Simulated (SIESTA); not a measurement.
System: HfO₂ (space group P2_1/c).

Method: DFT in numerical atomic orbitals with pseudopotentials, no spin polarisation; energies at scaled volumes of the given cell, shape and fractions fixed, counted from the fit's minimum, third-order Birch-Murnaghan fit (SIESTA 5.4.2). All runs: no spin polarisation.

occupations Fermi–Dirac; smearing width 0.05 eV; potentials PseudoDojo 0.4 standard, converted to PSML, two zetas on semicore shells.

Settings that differ: PBE: k mesh 5×5×5; LDA: k mesh 4×4×4.

Predict the energy against volume, with one curve for each functional. The cases: PBE; LDA.

The fitted equilibrium volumes, smallest first, are LDA 11.244, PBE 11.947 Å³/atom. The fitted bulk moduli, smallest first, are PBE 227.9, LDA 264.3 GPa.

PBE:
```tsv
volume (Å³/atom)	energy (meV/atom)
10.84	86.54
11.07	52.28
11.30	27.38
11.53	10.92
11.76	2.09
11.99	0.13
12.22	4.37
```

LDA:
```tsv
volume (Å³/atom)	energy (meV/atom)
10.84	12.78
11.07	2.28
11.30	0.24
11.53	5.80
11.76	18.21
11.99	36.72
12.22	60.74
```

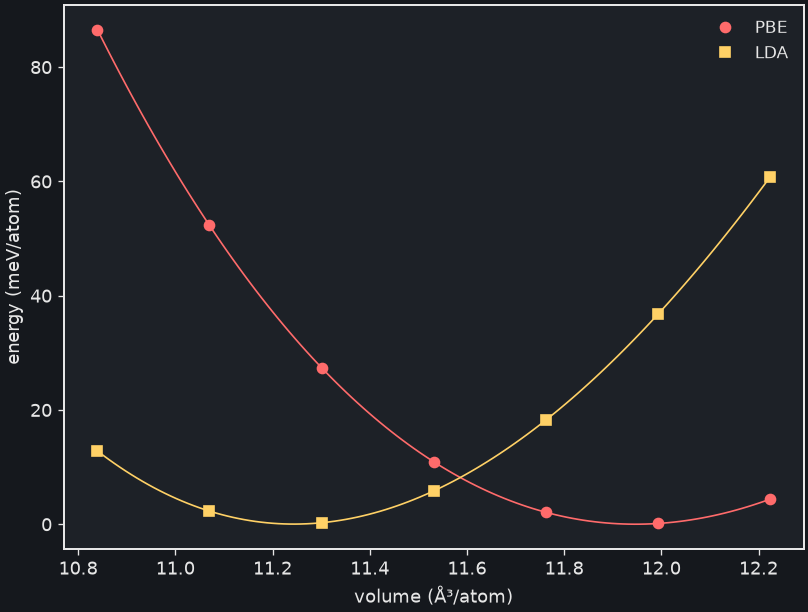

Limits of the calculation: mulliken charges mean little with such far-reaching orbitals; short basis over semicore shells; the atomic fractions, and in a volume scan the shape, are frozen while scaling, which makes layered, chain and framework solids too stiff.

Wall time of the runs with 12 atoms in the input: LDA single point (7 runs), 2.6 to 3.1 min each; PBE single point (7 runs), 2.8 to 3.7 min each; LDA equation of state, 20 min; PBE equation of state, 22 min. They ran on one thread of Intel Xeon 6975P-C (Granite Rapids). The times give a sense of scale, and aren't a controlled comparison. The hosts were shared, so the times are rough.
